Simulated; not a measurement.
```
Os O
1.0
     4.50882    0.00000    0.00000
     0.00000    4.50882    0.00000
     0.00000    0.00000    3.20556
Os O
2 4
Direct
  0.00000 0.00000 0.00000
  0.50000 0.50000 0.50000
  0.30819 0.30819 0.00000
  0.19181 0.80819 0.50000
  0.80819 0.19181 0.50000
  0.69181 0.69181 0.00000
```

Space group P4₂/mnm; a cell that goes back to a database of computed crystals (as listed there, or changed since), not necessarily the ambient phase; computed without spin polarisation.

All numbers below come from DFT PBE, scalar-relativistic, plane waves, PAW.

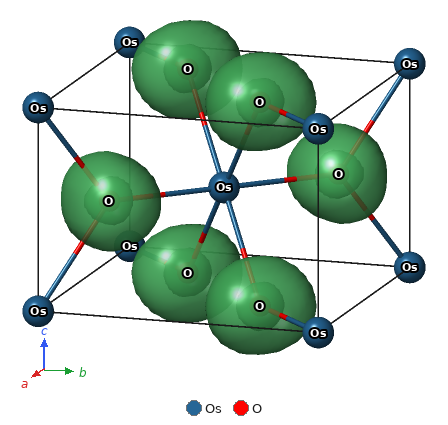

OsO$_{2}$. Isosurface of the electron localisation function at 0.7 (green), seen slightly off an axis. Only the valence region is drawn (cores and ρ < 0.01 e/Å³ removed). Sticks mark near contacts.

Q: Where are the electrons localised?

A: At this value the surface marks out four regions wrapped around O (the valence shell of each), counted in one cell of 6 atoms. Any copies at cell faces, edges or corners count once.

Values along some short contacts:
Os–O (1.97 Å): the ELF peaks at about 0.85 in the valence shell of O, 0.6 Å from its nucleus, and is about 0.20 at the midpoint (no shared electron pair shows on this line). Os–O (2.02 Å): the ELF peaks at about 0.85 in the valence shell of O, 0.6 Å from its nucleus, and is about 0.15 at the midpoint: no shared electron pair shows on this line.

Q: Metal or insulator at this level of theory?

A: It has no gap at the Fermi level in this calculation; for some compounds with open d or f shells that is a failure of the functional, or of the magnetic order tried, and not a property.

Run time: a run of the PBE cell relaxation behind this (6 atoms in its input) took 65 s of wall time on one thread of Arm Neoverse V2, with a peak memory of 0.45 GiB. The command was `dft run input.yaml --threads 1 --pin off --max-ram 2560MiB --backend cpu --events-out ev --progress --plain --runs-dir out`. The host was shared, and the program was a development build.
